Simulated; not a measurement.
Run report: GaP, molecular dynamics (part 1 of 3)

System: GaP (F-43m, 16 atoms in the cell).
Method: DFT PBEsol, scalar-relativistic, plane waves, PAW, no spin polarisation.

The structure derives from an entry of the Crystallography Open Database. It belongs to a series of runs on one base structure; here: dynamics (NVT, Langevin thermostat) at 600 K, volume × 1.01. Figures and captions count atoms from 1; the log counts them from 0 in places.

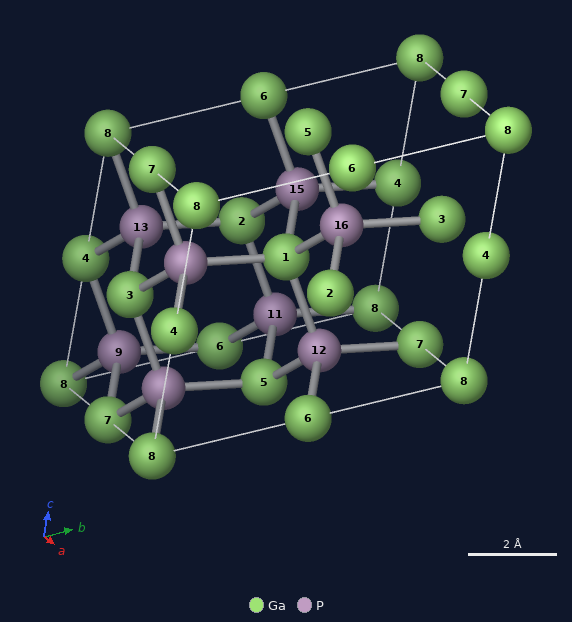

Figure 1. The structure as given in the input (ball-and-stick view of the cell of the calculation, seen slightly off an axis; atoms are numbered from 1 in the order of the input).

### The input
```yaml
crystal:
  lattice:
    - [-5.4686081064, -5.4686081064, 0.0]
    - [-5.4686081064, 0.0, -5.4686081064]
    - [0.0, -5.4686081064, -5.4686081064]
  atoms:
    - { symbol: Ga, position: [0.5, 0.5, 0.5] }
    - { symbol: Ga, position: [0.0, 0.5, 0.5] }
    - { symbol: Ga, position: [0.5, 0.0, 0.5] }
    - { symbol: Ga, position: [0.0, 0.0, 0.5] }
    - { symbol: Ga, position: [0.5, 0.5, 0.0] }
    - { symbol: Ga, position: [0.0, 0.5, 0.0] }
    - { symbol: Ga, position: [0.5, 0.0, 0.0] }
    - { symbol: Ga, position: [0.0, 0.0, 0.0] }
    - { symbol: P, position: [0.125, 0.125, 0.125] }
    - { symbol: P, position: [0.625, 0.125, 0.125] }
    - { symbol: P, position: [0.125, 0.625, 0.125] }
    - { symbol: P, position: [0.625, 0.625, 0.125] }
    - { symbol: P, position: [0.125, 0.125, 0.625] }
    - { symbol: P, position: [0.625, 0.125, 0.625] }
    - { symbol: P, position: [0.125, 0.625, 0.625] }
    - { symbol: P, position: [0.625, 0.625, 0.625] }
basis:
  ecutwfc: 420
kpoints:
  mp_grid: { grid: [2, 2, 2], shift: [0.5, 0.5, 0.5] }
hamiltonian:
  xc: pbesol
scf:
  occupations: { method: fermi_dirac, width: 0.0517 }
  lower_state_search: "off"
  convergence: { dr2_threshold: 1.0e-07 }
output:
  forces: true
  stress: true
md:
  timestep: 3.0
  n_steps: 150
  ensemble: nvt_langevin
  temperature: 600.0
  initial_velocities: maxwell_boltzmann
  seed: 92342
  friction: 0.02
```

Machine: 4 threads of Arm Neoverse V1, 24 GiB of memory available, shared host.

Launched with:
```bash
dft run input.yaml --threads 4 --pin off --max-ram 9216MiB --backend cpu --events-out ev --progress --plain --runs-dir out
```

### Log
```
Warning: md: disabling space-group detection — thermal motion breaks the input geometry's symmetry, so no spatial operation reduces the k-mesh or symmetrises the density; time reversal is kept, so that k and −k are solved as one point where they differ and the mesh holds both, and exact exchange and, on two spinor components, a DFT+U term hold to it where the run has them: on two components no moment then forms, and a state that bears one, which a typed moment (crystal.atoms[].spin; refused beside efield: under a hybrid functional) reaches, can lie lower, under hf by electronvolts; crystal.symmetry.detect: false (a key that needs symmetry detection or time reversal refuses this as the deck is read) with time_reversal: false beside it drops time reversal too
Warning: output.stress: scf.convergence.dr2_threshold = 1e-7 eV (the SCF's general default) is looser than the 1.6e-9 eV advised for a printed stress (1e-10 eV for each atom of the cell: 16). What an SCF threshold leaves in a stress goes as its square root, and in the free energy as the threshold itself, and one threshold admits the most on a small cell: of the crystals measured, under no hybrid functional and no lock of the moments, on runs that ended without the residual-converged pass, on stresses that held no estimate of that error, the worst erred by over 100 MPa in a component at 1e-7 eV an atom and by under 5 at 1e-10. Set scf.convergence.dr2_threshold to 1.6e-9 eV or tighter. The threshold is an SCF's pass mark: one that does not reach it within its budget of iterations ends unconverged, or closes short of it on a stop that the run arms, and scf.convergence.dr2_threshold's page says what that costs each kind of run
Engine: dft, aarch64-unknown-linux-gnu
Pseudopotentials: kind: paw
Pseudopotential: Ga, paw, valence charge 13, recommended cutoff 420 eV (normal), Ga.paw
Pseudopotential: P, paw, valence charge 5, recommended cutoff 420 eV (normal), P.paw
Functional definition: PBEsol
  exchange = pbesol_x
  correlation = pbesol_c
Crystal: 16 atoms, lattice volume = 327.085 Å³
Basis set: ecut = 420 eV, 6375 PW (Γ), exchange–correlation on 108×108×108 points (8 copies of the dense FFT grid, shifted against one another)
Bands: 88, of which v1, the nominal top of the filled ones, is band 72 counted from 1 (71 counted from 0)
Symmetry: 1 space group operations
k-points: 4 of 8 (time reversal used)
Non-local potential: Ga, projectors of the file, l = 0: 2, l = 1: 2, l = 2: 3, l = 3: 1
Non-local potential: P, projectors of the file, l = 0: 2, l = 1: 2, l = 2: 2
PAW form: soft (Blöchl's): semilocal exchange-correlation on the pseudo side does not see the compensation charge
PAW frozen core: Ga, regenerated for the run's functional, and the local potential with it (the file was generated under x = pbe(κ = 0.804, μ = 0.2195149727645171), c = pbe(β = 0.06672455060314922))
PAW frozen core: P, regenerated for the run's functional, and the local potential with it (the file was generated under x = pbe(κ = 0.804, μ = 0.2195149727645171), c = pbe(β = 0.06672455060314922))
PAW one-centre angular grid: Ga, 590 points (default); XC on 64 Gauss nodes
PAW one-centre angular grid: P, 110 points (default); XC on 64 Gauss nodes
Initial density: superposition of atomic densities (neutral atoms: chi_scale 0, normalization atom), corrected by the library's trained network
Initial wavefunctions: pseudopotential atomic-orbital guess
Functional: x = pbesol(κ = 0.804, μ = 0.12345679012345678), c = pbesol(β = 0.046)
SCF iter   1: F=—  HF=-35872.461871 eV  |F-HF|=—  |Δ(HF+E_count)|=         —  Δρ=5.17e-3  dr2=1.22e-1  ethr=1.77e-3  ⟨swp⟩=8.5  Hψ=1534  notcnv=0
preconditioner: auto → Resta (q_TF=auto, 2.380 Å⁻¹)  ε∞=4.2  [insulator: Δε(μ)=1.873 eV  Ē_g=13.789 eV  σ=0.052 eV  W_gap=1.00  n_scr=64 (ndim 8)  ℏωp=24.6 eV  f_vac=0.012  D(μ)=0.00/eV (n_scr^D=0)  ε∞_Penn≈4.2]
SCF iter   2: F=—  HF=-35872.421729 eV  |F-HF|=—  |Δ(HF+E_count)|=   4.01e-2  Δρ=2.50e-3  dr2=2.67e-2  ethr=8.49e-5  ⟨swp⟩=2.0  Hψ=504  notcnv=0  defer=19
SCF iter   3: F=—  HF=-35872.416977 eV  |F-HF|=—  |Δ(HF+E_count)|=   4.75e-3  Δρ=6.08e-4  dr2=1.45e-3  ethr=1.86e-5  ⟨swp⟩=2.5  Hψ=540  notcnv=0  defer=19
SCF iter   4: F=—  HF=-35872.417708 eV  |F-HF|=—  |Δ(HF+E_count)|=   7.31e-4  Δρ=4.20e-4  dr2=5.12e-4  ethr=1.01e-6  ⟨swp⟩=2.0  Hψ=617  notcnv=0  defer=19
SCF iter   5: F=—  HF=-35872.417247 eV  |F-HF|=—  |Δ(HF+E_count)|=   4.61e-4  Δρ=1.10e-4  dr2=4.29e-5  ethr=3.55e-7  ⟨swp⟩=2.0  Hψ=617  notcnv=0  defer=19
SCF iter   6: F=—  HF=-35872.417261 eV  |F-HF|=—  |Δ(HF+E_count)|=   1.35e-5  Δρ=2.92e-5  dr2=1.63e-6  ethr=2.98e-8  ⟨swp⟩=3.0  Hψ=711  notcnv=0  defer=19
SCF iter   7: F=-35872.417262 eV  HF=-35872.417262 eV  |F-HF|=1.13e-8  |Δ(HF+E_count)|=   9.69e-7  Δρ=3.43e-6  dr2=3.41e-8  ethr=6.94e-11  ⟨swp⟩=3.8  Hψ=1387  notcnv=0
SCF 1 converged in 7 iterations: F = -35872.417262 eV  dr2 = 3.41e-8
  greatest PAW one-centre occupation: 0.994 electrons in one spin orbital (limit 2), on the Ga atom at site 1 (counted from 0), in its partial waves of l = 2
md step     0: t =     0.00 fs  T =   562.5 K  F+E_penalty+E_count = -35872.41726172 eV  E_kin = 1.163340 eV  P_inst = -0.9777 GPa  (7 SCF iters)
Initial density: handed on by an earlier stage of this run
Initial wavefunctions: those handed on with the density
iter 1 solved again at ethr=4.30e-6 eV; its pass at ethr=3.10e-3 eV (dr2=6.19e-3 eV) is discarded
SCF iter   1: F=—  HF=-35872.391006 eV  |F-HF|=—  |Δ(HF+E_count)|=         —  Δρ=1.59e-3  dr2=5.97e-3  ethr=4.30e-6  ⟨swp⟩=3.8  Hψ=2143  notcnv=0
preconditioner: auto → Resta (q_TF=auto, 2.380 Å⁻¹)  ε∞=4.2  [insulator: Δε(μ)=1.889 eV  Ē_g=13.801 eV  σ=0.052 eV  W_gap=1.00  n_scr=64 (ndim 8)  ℏωp=24.6 eV  f_vac=0.006  D(μ)=0.00/eV (n_scr^D=0)  ε∞_Penn≈4.2]
SCF iter   2: F=—  HF=-35872.390031 eV  |F-HF|=—  |Δ(HF+E_count)|=   9.76e-4  Δρ=8.49e-4  dr2=1.57e-3  ethr=4.15e-6  ⟨swp⟩=1.0  Hψ=352  notcnv=0
SCF iter   3: F=—  HF=-35872.389791 eV  |F-HF|=—  |Δ(HF+E_count)|=   2.39e-4  Δρ=1.05e-4  dr2=3.26e-5  ethr=1.09e-6  ⟨swp⟩=2.0  Hψ=446  notcnv=0
SCF iter   4: F=—  HF=-35872.389760 eV  |F-HF|=—  |Δ(HF+E_count)|=   3.10e-5  Δρ=5.36e-5  dr2=7.66e-6  ethr=2.26e-8  ⟨swp⟩=2.0  Hψ=640  notcnv=0
SCF iter   5: F=—  HF=-35872.389754 eV  |F-HF|=—  |Δ(HF+E_count)|=   6.53e-6  Δρ=1.53e-5  dr2=9.04e-7  ethr=5.32e-9  ⟨swp⟩=2.0  Hψ=654  notcnv=0
SCF iter   6: F=-35872.389754 eV  HF=-35872.389754 eV  |F-HF|=4.72e-8  |Δ(HF+E_count)|=   1.23e-7  Δρ=4.75e-6  dr2=9.81e-8  ethr=6.94e-11  ⟨swp⟩=4.0  Hψ=1438  notcnv=0
SCF 2 converged in 6 iterations: F = -35872.389754 eV  dr2 = 9.81e-8
[... from here on the iterations of each SCF are left out, up to the last one ...]
md step     1: t =     3.00 fs  T =   502.3 K  F+E_penalty+E_count = -35872.38975393 eV  E_kin = 1.038806 eV  P_inst = -0.9920 GPa  (6 SCF iters)
[... from here on the SCF iterations and repeated set-up lines of each step are left out, up to the last step ...]
SCF 3 converged in 6 iterations: F = -35872.319602 eV  dr2 = 7.96e-8
md step     2: t =     6.00 fs  T =   479.0 K  F+E_penalty+E_count = -35872.31960223 eV  E_kin = 0.990734 eV  P_inst = -0.9466 GPa  (6 SCF iters)
SCF 4 converged in 6 iterations: F = -35872.228481 eV  dr2 = 7.19e-8
md step     3: t =     9.00 fs  T =   433.2 K  F+E_penalty+E_count = -35872.22848065 eV  E_kin = 0.895870 eV  P_inst = -0.9054 GPa  (6 SCF iters)
SCF 5 converged in 6 iterations: F = -35872.127403 eV  dr2 = 6.18e-8
md step     4: t =    12.00 fs  T =   419.8 K  F+E_penalty+E_count = -35872.12740325 eV  E_kin = 0.868178 eV  P_inst = -0.8421 GPa  (6 SCF iters)
SCF 6 converged in 5 iterations: F = -35872.033383 eV  dr2 = 8.55e-8
md step     5: t =    15.00 fs  T =   395.0 K  F+E_penalty+E_count = -35872.03338263 eV  E_kin = 0.816911 eV  P_inst = -0.8052 GPa  (5 SCF iters)
SCF 7 converged in 5 iterations: F = -35871.954723 eV  dr2 = 4.00e-8
md step     6: t =    18.00 fs  T =   422.6 K  F+E_penalty+E_count = -35871.95472284 eV  E_kin = 0.874071 eV  P_inst = -0.7634 GPa  (5 SCF iters)
SCF 8 converged in 5 iterations: F = -35871.895233 eV  dr2 = 7.46e-8
md step     7: t =    21.00 fs  T =   357.0 K  F+E_penalty+E_count = -35871.89523313 eV  E_kin = 0.738362 eV  P_inst = -0.8114 GPa  (5 SCF iters)
SCF 9 converged in 5 iterations: F = -35871.864733 eV  dr2 = 6.85e-8
md step     8: t =    24.00 fs  T =   327.5 K  F+E_penalty+E_count = -35871.86473342 eV  E_kin = 0.677285 eV  P_inst = -0.8564 GPa  (5 SCF iters)
SCF 10 converged in 5 iterations: F = -35871.859668 eV  dr2 = 8.20e-8
md step     9: t =    27.00 fs  T =   339.8 K  F+E_penalty+E_count = -35871.85966805 eV  E_kin = 0.702841 eV  P_inst = -0.8881 GPa  (5 SCF iters)
SCF 11 converged in 6 iterations: F = -35871.867744 eV  dr2 = 5.80e-8
md step    10: t =    30.00 fs  T =   315.6 K  F+E_penalty+E_count = -35871.86774363 eV  E_kin = 0.652733 eV  P_inst = -0.9469 GPa  (6 SCF iters)
SCF 12 converged in 5 iterations: F = -35871.885598 eV  dr2 = 7.72e-8
md step    11: t =    33.00 fs  T =   377.3 K  F+E_penalty+E_count = -35871.88559791 eV  E_kin = 0.780401 eV  P_inst = -0.9500 GPa  (5 SCF iters)
SCF 13 converged in 6 iterations: F = -35871.915582 eV  dr2 = 1.37e-8
md step    12: t =    36.00 fs  T =   418.7 K  F+E_penalty+E_count = -35871.91558191 eV  E_kin = 0.865962 eV  P_inst = -0.9763 GPa  (6 SCF iters)
SCF 14 converged in 5 iterations: F = -35871.947102 eV  dr2 = 7.42e-8
md step    13: t =    39.00 fs  T =   441.9 K  F+E_penalty+E_count = -35871.94710184 eV  E_kin = 0.913817 eV  P_inst = -1.0120 GPa  (5 SCF iters)
SCF 15 converged in 6 iterations: F = -35871.960262 eV  dr2 = 2.98e-8
md step    14: t =    42.00 fs  T =   478.8 K  F+E_penalty+E_count = -35871.96026203 eV  E_kin = 0.990283 eV  P_inst = -1.0117 GPa  (6 SCF iters)
SCF 16 converged in 5 iterations: F = -35871.930037 eV  dr2 = 8.23e-8
md step    15: t =    45.00 fs  T =   558.9 K  F+E_penalty+E_count = -35871.93003737 eV  E_kin = 1.155866 eV  P_inst = -0.9312 GPa  (5 SCF iters)
SCF 17 converged in 6 iterations: F = -35871.842510 eV  dr2 = 4.23e-8
md step    16: t =    48.00 fs  T =   548.6 K  F+E_penalty+E_count = -35871.84251030 eV  E_kin = 1.134502 eV  P_inst = -0.8504 GPa  (6 SCF iters)
SCF 18 converged in 5 iterations: F = -35871.723616 eV  dr2 = 7.29e-8
md step    17: t =    51.00 fs  T =   502.0 K  F+E_penalty+E_count = -35871.72361637 eV  E_kin = 1.038266 eV  P_inst = -0.7637 GPa  (5 SCF iters)
SCF 19 converged in 5 iterations: F = -35871.587922 eV  dr2 = 5.28e-8
md step    18: t =    54.00 fs  T =   473.6 K  F+E_penalty+E_count = -35871.58792151 eV  E_kin = 0.979506 eV  P_inst = -0.6517 GPa  (5 SCF iters)
SCF 20 converged in 5 iterations: F = -35871.435919 eV  dr2 = 8.99e-8
md step    19: t =    57.00 fs  T =   418.7 K  F+E_penalty+E_count = -35871.43591922 eV  E_kin = 0.865889 eV  P_inst = -0.5385 GPa  (5 SCF iters)
SCF 21 converged in 6 iterations: F = -35871.313827 eV  dr2 = 7.14e-8
md step    20: t =    60.00 fs  T =   360.3 K  F+E_penalty+E_count = -35871.31382720 eV  E_kin = 0.745200 eV  P_inst = -0.4547 GPa  (6 SCF iters)
SCF 22 converged in 5 iterations: F = -35871.248366 eV  dr2 = 7.75e-8
md step    21: t =    63.00 fs  T =   301.0 K  F+E_penalty+E_count = -35871.24836576 eV  E_kin = 0.622574 eV  P_inst = -0.4312 GPa  (5 SCF iters)
SCF 23 converged in 5 iterations: F = -35871.243258 eV  dr2 = 7.81e-8
md step    22: t =    66.00 fs  T =   376.1 K  F+E_penalty+E_count = -35871.24325849 eV  E_kin = 0.777834 eV  P_inst = -0.3703 GPa  (5 SCF iters)
SCF 24 converged in 5 iterations: F = -35871.298304 eV  dr2 = 8.28e-8
md step    23: t =    69.00 fs  T =   416.1 K  F+E_penalty+E_count = -35871.29830410 eV  E_kin = 0.860564 eV  P_inst = -0.3856 GPa  (5 SCF iters)
SCF 25 converged in 5 iterations: F = -35871.401758 eV  dr2 = 7.47e-8
md step    24: t =    72.00 fs  T =   486.0 K  F+E_penalty+E_count = -35871.40175759 eV  E_kin = 1.005115 eV  P_inst = -0.4397 GPa  (5 SCF iters)
SCF 26 converged in 5 iterations: F = -35871.522599 eV  dr2 = 6.89e-8
md step    25: t =    75.00 fs  T =   550.4 K  F+E_penalty+E_count = -35871.52259875 eV  E_kin = 1.138293 eV  P_inst = -0.5299 GPa  (5 SCF iters)
SCF 27 converged in 5 iterations: F = -35871.618586 eV  dr2 = 7.03e-8
md step    26: t =    78.00 fs  T =   503.2 K  F+E_penalty+E_count = -35871.61858562 eV  E_kin = 1.040700 eV  P_inst = -0.6775 GPa  (5 SCF iters)
SCF 28 converged in 5 iterations: F = -35871.675545 eV  dr2 = 5.66e-8
md step    27: t =    81.00 fs  T =   489.2 K  F+E_penalty+E_count = -35871.67554548 eV  E_kin = 1.011845 eV  P_inst = -0.7686 GPa  (5 SCF iters)
SCF 29 converged in 6 iterations: F = -35871.700449 eV  dr2 = 2.56e-8
md step    28: t =    84.00 fs  T =   443.2 K  F+E_penalty+E_count = -35871.70044924 eV  E_kin = 0.916530 eV  P_inst = -0.8511 GPa  (6 SCF iters)
SCF 30 converged in 5 iterations: F = -35871.702287 eV  dr2 = 6.21e-8
md step    29: t =    87.00 fs  T =   494.2 K  F+E_penalty+E_count = -35871.70228737 eV  E_kin = 1.022138 eV  P_inst = -0.8368 GPa  (5 SCF iters)
SCF 31 converged in 7 iterations: F = -35871.683420 eV  dr2 = 7.62e-9
md step    30: t =    90.00 fs  T =   488.3 K  F+E_penalty+E_count = -35871.68342029 eV  E_kin = 1.009936 eV  P_inst = -0.8391 GPa  (7 SCF iters)
SCF 32 converged in 5 iterations: F = -35871.644496 eV  dr2 = 3.67e-8
md step    31: t =    93.00 fs  T =   534.6 K  F+E_penalty+E_count = -35871.64449586 eV  E_kin = 1.105673 eV  P_inst = -0.7886 GPa  (5 SCF iters)
SCF 33 converged in 6 iterations: F = -35871.588845 eV  dr2 = 1.54e-8
md step    32: t =    96.00 fs  T =   498.6 K  F+E_penalty+E_count = -35871.58884475 eV  E_kin = 1.031120 eV  P_inst = -0.7841 GPa  (6 SCF iters)
SCF 34 converged in 6 iterations: F = -35871.545349 eV  dr2 = 2.80e-8
md step    33: t =    99.00 fs  T =   510.8 K  F+E_penalty+E_count = -35871.54534877 eV  E_kin = 1.056451 eV  P_inst = -0.7548 GPa  (6 SCF iters)
SCF 35 converged in 5 iterations: F = -35871.531233 eV  dr2 = 7.91e-8
md step    34: t =   102.00 fs  T =   523.0 K  F+E_penalty+E_count = -35871.53123289 eV  E_kin = 1.081685 eV  P_inst = -0.7467 GPa  (5 SCF iters)
SCF 36 converged in 5 iterations: F = -35871.530495 eV  dr2 = 6.05e-8
md step    35: t =   105.00 fs  T =   585.1 K  F+E_penalty+E_count = -35871.53049522 eV  E_kin = 1.210158 eV  P_inst = -0.7236 GPa  (5 SCF iters)
SCF 37 converged in 5 iterations: F = -35871.527100 eV  dr2 = 5.35e-8
md step    36: t =   108.00 fs  T =   510.4 K  F+E_penalty+E_count = -35871.52710042 eV  E_kin = 1.055613 eV  P_inst = -0.7921 GPa  (5 SCF iters)
SCF 38 converged in 6 iterations: F = -35871.529167 eV  dr2 = 1.22e-8
md step    37: t =   111.00 fs  T =   568.4 K  F+E_penalty+E_count = -35871.52916672 eV  E_kin = 1.175562 eV  P_inst = -0.7717 GPa  (6 SCF iters)
SCF 39 converged in 5 iterations: F = -35871.539485 eV  dr2 = 9.36e-8
md step    38: t =   114.00 fs  T =   591.1 K  F+E_penalty+E_count = -35871.53948483 eV  E_kin = 1.222480 eV  P_inst = -0.7741 GPa  (5 SCF iters)
SCF 40 converged in 5 iterations: F = -35871.537600 eV  dr2 = 6.89e-8
md step    39: t =   117.00 fs  T =   477.2 K  F+E_penalty+E_count = -35871.53759977 eV  E_kin = 0.986899 eV  P_inst = -0.8447 GPa  (5 SCF iters)
SCF 41 converged in 7 iterations: F = -35871.519688 eV  dr2 = 1.04e-8
md step    40: t =   120.00 fs  T =   578.9 K  F+E_penalty+E_count = -35871.51968826 eV  E_kin = 1.197211 eV  P_inst = -0.7387 GPa  (7 SCF iters)
SCF 42 converged in 5 iterations: F = -35871.490207 eV  dr2 = 4.10e-8
md step    41: t =   123.00 fs  T =   512.0 K  F+E_penalty+E_count = -35871.49020715 eV  E_kin = 1.058952 eV  P_inst = -0.7392 GPa  (5 SCF iters)
SCF 43 converged in 5 iterations: F = -35871.456688 eV  dr2 = 5.37e-8
md step    42: t =   126.00 fs  T =   418.6 K  F+E_penalty+E_count = -35871.45668835 eV  E_kin = 0.865629 eV  P_inst = -0.7650 GPa  (5 SCF iters)
SCF 44 converged in 5 iterations: F = -35871.441245 eV  dr2 = 6.52e-8
md step    43: t =   129.00 fs  T =   381.2 K  F+E_penalty+E_count = -35871.44124488 eV  E_kin = 0.788307 eV  P_inst = -0.7680 GPa  (5 SCF iters)
SCF 45 converged in 5 iterations: F = -35871.453041 eV  dr2 = 7.48e-8
md step    44: t =   132.00 fs  T =   452.5 K  F+E_penalty+E_count = -35871.45304131 eV  E_kin = 0.935852 eV  P_inst = -0.7241 GPa  (5 SCF iters)
SCF 46 converged in 5 iterations: F = -35871.469952 eV  dr2 = 5.62e-8
md step    45: t =   135.00 fs  T =   504.9 K  F+E_penalty+E_count = -35871.46995199 eV  E_kin = 1.044151 eV  P_inst = -0.6984 GPa  (5 SCF iters)
SCF 47 converged in 5 iterations: F = -35871.489952 eV  dr2 = 5.55e-8
md step    46: t =   138.00 fs  T =   482.2 K  F+E_penalty+E_count = -35871.48995150 eV  E_kin = 0.997241 eV  P_inst = -0.7285 GPa  (5 SCF iters)
SCF 48 converged in 5 iterations: F = -35871.523576 eV  dr2 = 6.22e-8
md step    47: t =   141.00 fs  T =   487.6 K  F+E_penalty+E_count = -35871.52357590 eV  E_kin = 1.008437 eV  P_inst = -0.7613 GPa  (5 SCF iters)
SCF 49 converged in 5 iterations: F = -35871.553700 eV  dr2 = 2.58e-8
```

The PBEsol dynamics run behind this (16 atoms in its input) took 8.4 min of wall time on 4 threads of Arm Neoverse V1. The machine was shared with other jobs. The program was a development build.
